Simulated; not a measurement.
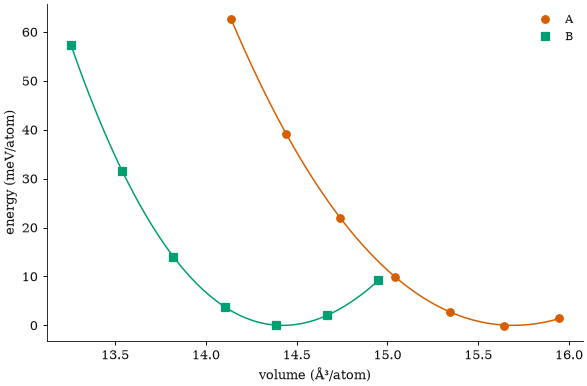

The figure compares two calculations of the energy against volume, each curve from its own zero. The first is for MnPd, space group Pm-3m (No. 221).

The cell holds 2 atoms.

Calculation: plane-wave DFT, collinear spins; energies at scaled volumes of the given cell, shape and fractions fixed, counted from the fit's minimum, third-order Birch-Murnaghan fit. Level: HSE06, collinear spin.

k mesh 6×6×6; occupations Fermi–Dirac; smearing width 0.05 eV; potentials built-in PAW; wave cutoff 420 eV; density cutoff 1680 eV.

In the second, Pd is replaced by Rh on all its sites, which gives MnRh in the same structure. The second calculation uses k mesh 6×6×6.

> Which of A and B is the second calculation, and what did the change do?

B. The equilibrium volume falls from 15.69 to 14.42 Å³/atom (−8.1 %) and the bulk modulus rises from 110 to 164 GPa (+49 %).

For both, limits of the calculation: coarse k mesh; state may lie high.

V0 and the bulk modulus come from third-order Birch–Murnaghan fits.

Time and hardware: of two timed runs behind this (HSE06 equation of state; inputs of 2 atoms), the shorter needed 3.5 min of wall time and the longer 4.3 min, on 2 threads of AMD EPYC 7R13 (Zen 3). The hosts were shared, and the program was a development build.
